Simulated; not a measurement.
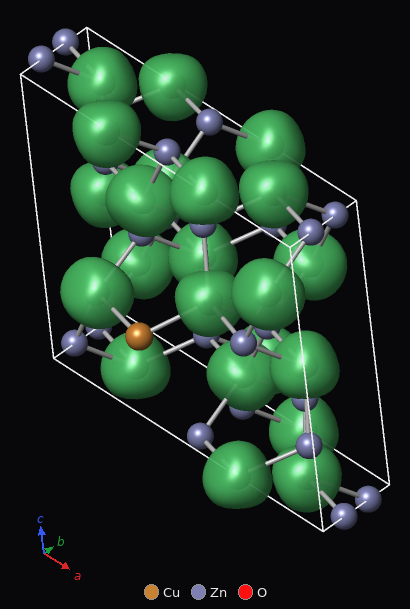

Figure. Zn₁₅CuO₁₆ (cell charge −1, with a compensating background) (cell with a defect). Isosurface of the electron localisation function at 0.65 (green), seen slightly off an axis. Only the valence region is drawn (cores and ρ < 0.01 e/Å³ removed). Sticks mark near contacts.

Spin-polarised.

The calculation used DFT PBE, scalar-relativistic, plane waves, PAW.

In a PAW calculation such maps are meaningful between the atoms, not at the nuclei.

Where are the electrons localised?

Answer. At this value the surface marks out 16 regions wrapped around O (the valence shell of each), counted in one cell of 32 atoms. Any copies at cell faces, edges or corners count once. Along the contacts the grid gives the following. Zn–O (1.93 Å): the ELF peaks at about 0.85 in the valence shell of O, 0.6 Å from its nucleus, and is about 0.25 at the midpoint (no localised pair shows between them). Cu–O (1.99 Å): the ELF peaks at about 0.85 in the valence shell of O, 0.6 Å from its nucleus, and is about 0.15 at the midpoint (no localised pair shows between them).

Does the calculation give a band gap?

Answer. It has no gap at the Fermi level at this level of theory.

The PBE relaxation behind this (32 atoms in its input) took 90 s (wall time) on 4 threads of Intel Xeon Platinum 8259CL (Skylake/Cascade Lake), with a peak memory of 2.1 GiB. Command: `dft run input.yaml --threads 4 --pin off --max-ram 10240MiB --backend cpu --events-out ev --progress --plain --runs-dir out`. The host was shared, and the program was a development build.
